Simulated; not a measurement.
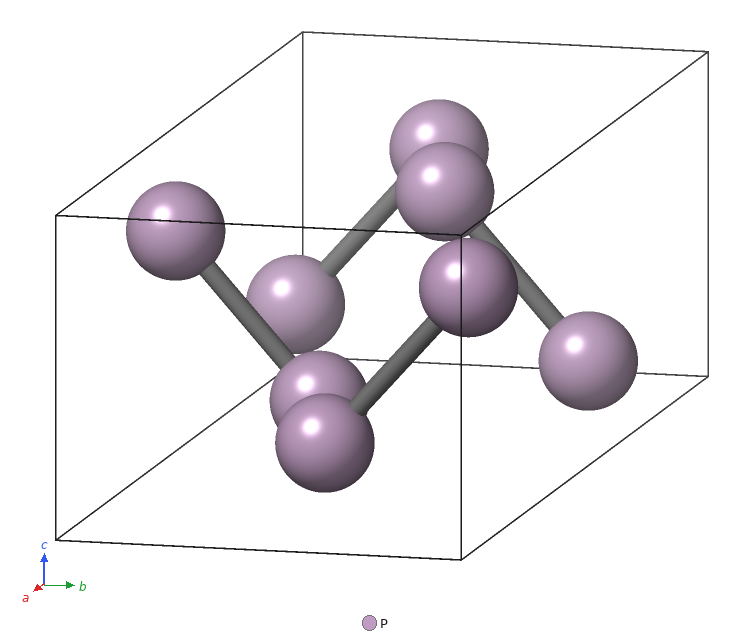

Ball-and-stick representation of a periodic structure, projected slightly off an axis. One conventional unit cell is outlined, and atoms on its boundary appear in each equivalent place.

### Determine the atoms per cell.

8 (phosphorus), counting shared atoms by their share.

### Give the crystal system and centring.

Primitive orthorhombic.

### Determine the space group.

Pbcm (No. 57), with P on 4d and P on 4d.

### In how many dimensions do the bonds extend?

The bonds build P layers parallel to (100).

Starting structure: a structure as deposited in the Crystallography Open Database. The cell was then strained or its atoms displaced on purpose. A calculation with the program used it as input.

Cost: the PBEsol single point behind this (8 atoms in its input) took 27 s of wall time on 2 threads of Intel Xeon at 2.7 GHz, with a peak memory of 0.69 GiB. The host was shared, so the time is rough. The program was a development build.
